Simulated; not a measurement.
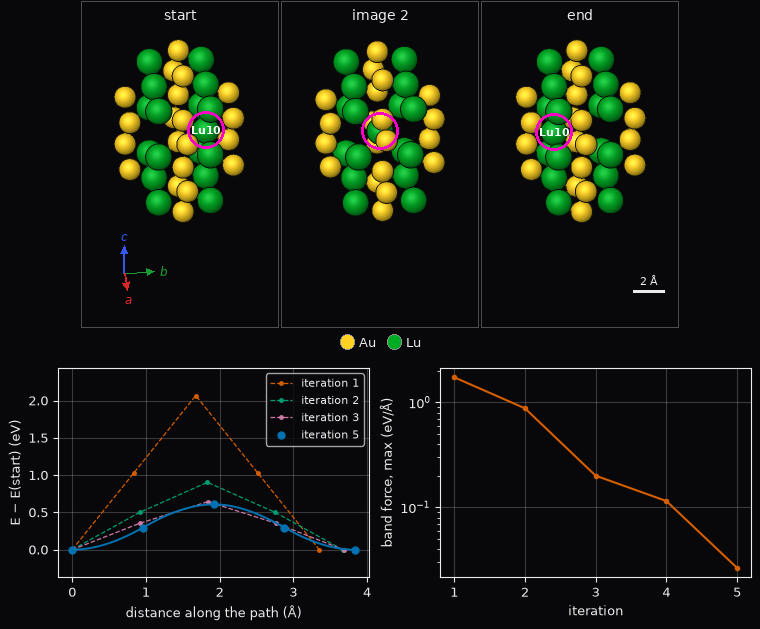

NEB run on a defect cell of composition Lu7Au8 with a Lu vacancy (15 atoms in the cell). Images are numbered from 0 (start) to 4 (end). The plot follows the band through its iterations. A spheres-only model of the atoms within 5.9 Å of the middle of the path, seen from a free direction. The moving atom is ringed, with any periodic copies.

Method: DFT, PAW plane waves, LDA. Set-up: plane-wave cutoff 420 eV; k-point mesh 2 × 2 × 2; Fermi-Dirac smearing 0.1 eV; 3 movable images; climbing image; force threshold 0.05 eV/Å; iteration limit 40.

### Did the band converge, and can the barrier be trusted?

The run is converged, with reservations. The band converged in 5 iterations. The largest component of the band force went from 1.7 to 0.027 eV/Å. The climbing image converged on the top of the path. Its curvatures weren't checked. The first iteration put the highest image at 2.07 eV. The barrier is about 0.61 eV in both directions, with image 2 at the top; the ends have the same energy.

Limits of the set-up: the k-point mesh may be coarse for a cell with partly filled bands; the periodic images lie only 6.9 Å apart, so the values are limited by the cell's size.

The run behind this (15 atoms in its input) took 9.9 min (wall time) on 4 threads of Arm Neoverse N1, with a peak memory of 2.3 GiB. Launch command: `dft run input.yaml --threads 4 --pin off --max-ram 8192MiB --backend cpu --events-out ev --progress --plain --runs-dir out`. The host was shared, and the program was a development build.
